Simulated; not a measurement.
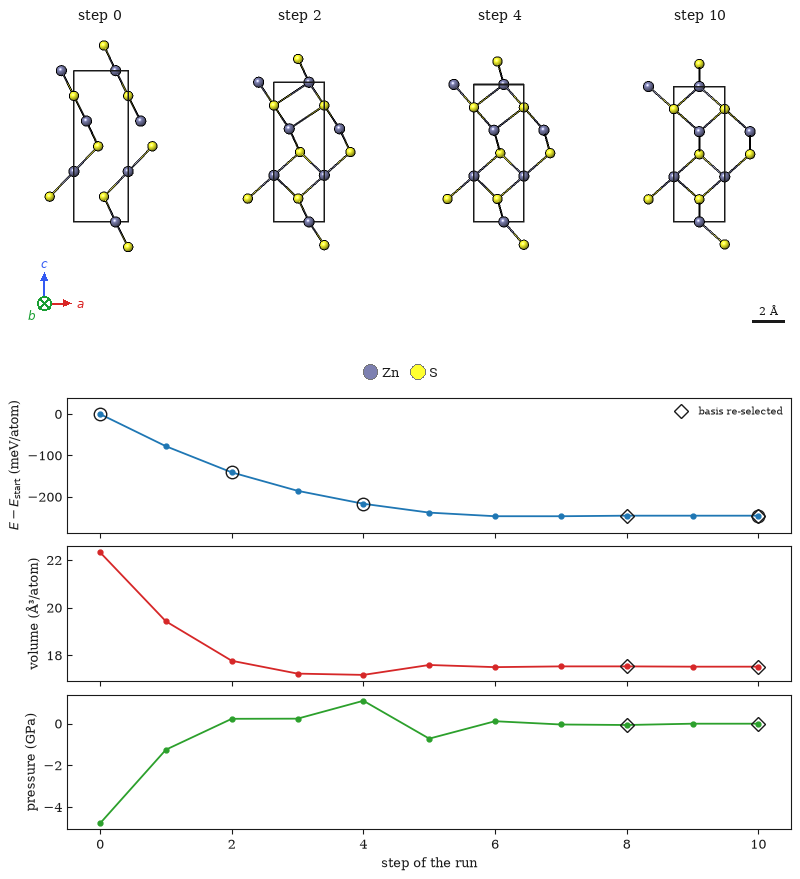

Frames of a relaxation of crystalline ZnS (a generated structure, set up in P3_221), marked on the history of the run. Style: ball-and-stick. Shown: the cell of the calculation, along the b axis.

Case: Hg → Zn, O → S on all its sites, cell and atoms relaxed.

Computed with an electronic-structure code, DFT PBE+D3(BJ), scalar-relativistic, plane waves, PAW.

The input:
```yaml
crystal:
  lattice:
    - [4.0019754063, 0.0, 0.0]
    - [-2.0009877032, 3.4658123672, 0.0]
    - [0.0, 0.0, 9.6594519293]
  atoms:
    - { symbol: Zn, position: [0.7686386684, 0.7686386684, 0.0] }
    - { symbol: Zn, position: [0.2313613316, 0.0, 0.6666666667] }
    - { symbol: Zn, position: [0.0, 0.2313613316, 0.3333333333] }
    - { symbol: S, position: [0.4465535631, 0.4465535631, 0.5] }
    - { symbol: S, position: [0.5534464369, 0.0, 0.1666666667] }
    - { symbol: S, position: [0.0, 0.5534464369, 0.8333333333] }
basis:
  ecutwfc: 420
kpoints:
  mp_grid: { grid: [12, 12, 4] }
hamiltonian:
  xc: pbe
  dispersion: d3bj
scf:
  occupations: { method: gaussian, width: 0.02 }
output:
  forces: true
  stress: true
  eigenvalues: true
relax:
  adjacent_minimum: "off"
  f_tol: 0.01
  max_steps: 60
  cell: { stress_tol: 0.1 }
```

Launched with:
```bash
dft run input.yaml --threads 1 --pin off --max-ram 2560MiB --backend cpu --events-out ev --progress --plain --runs-dir out
```

Question: Describe the path.

Answer: After 8 accepted moves (10 points after the start) the energy has fallen by 245 meV per atom. The largest force component goes from 0.16 to 0.00021 eV/Å. The pressure goes from −4.77 to 0.00 GPa. At 2 points the geometry stayed and the basis and grid were re-selected for the new cell (energy shift of 1.3 meV per atom at most each time). The largest moves relative to the cell, 1.01 Å, are those of Zn1, Zn2 and Zn3. Zn1 goes along [−1 −1 0]. By element the largest moves are Zn 1.01 Å, S 0.20 Å. The drawn cell changes as follows: a = b 4.002 → 3.748 Å (−6.4 %), c 9.659 → 8.646 Å (−10.5 %); the volume changes by −21.5 %. Among the contacts that change: Zn1–S5 3.185 → 2.364 Å, Zn1–S5 (another image) 2.233 → 2.364 Å. New near contacts form: Zn1–S5 (3.19 → 2.36 Å), Zn1–S6 (3.19 → 2.36 Å), Zn2–S4 (3.19 → 2.36 Å), Zn2–S6 (3.19 → 2.36 Å). Bond angles that change, for instance: S5–Zn1–S6 178.3° → 133.3°, Zn1–S5–Zn3 107.3° → 133.3°. The space group (tolerance 0.01 Å) goes from P3_221 (No. 154) to P6_222 (No. 180). Energy changes below include the shifts from bases selected anew. From step 0 to 2: Zn and S atoms move most (0.27 Å), volume −20.4 %, energy −141 meV per atom. From step 2 to 4: Zn atoms move most (0.36 Å), volume −3.3 %, energy −75.8 meV per atom. From step 4 to 10: Zn atoms move most (0.37 Å), volume +2.0 %, energy −28.8 meV per atom.

```csv
step,"E − E(0), meV/atom","largest force component, eV/Å","pressure, GPa","volume, Å³/atom",note
0,0.00,0.1592,-4.77,22.330,
1,-77.65,0.3510,-1.24,19.432,
2,-140.76,0.4619,0.23,17.777,
3,-185.29,0.4028,0.24,17.237,
4,-216.57,0.2953,1.10,17.183,
5,-237.95,0.1479,-0.72,17.600,
6,-246.66,0.0100,0.12,17.509,
7,-246.71,0.0011,-0.04,17.541,
8,-245.36,0.0011,-0.06,17.541,"same geometry, new basis"
9,-245.37,0.0002,0.00,17.529,
10,-245.37,0.0002,0.00,17.529,"same geometry, new basis"
```

Run time: the PBE+D3(BJ) cell relaxation behind this (6 atoms in its input) took 6.2 min (wall time) on one thread of Arm Neoverse V1, with a peak memory of 0.53 GiB. The host was shared, and the program was a development build.
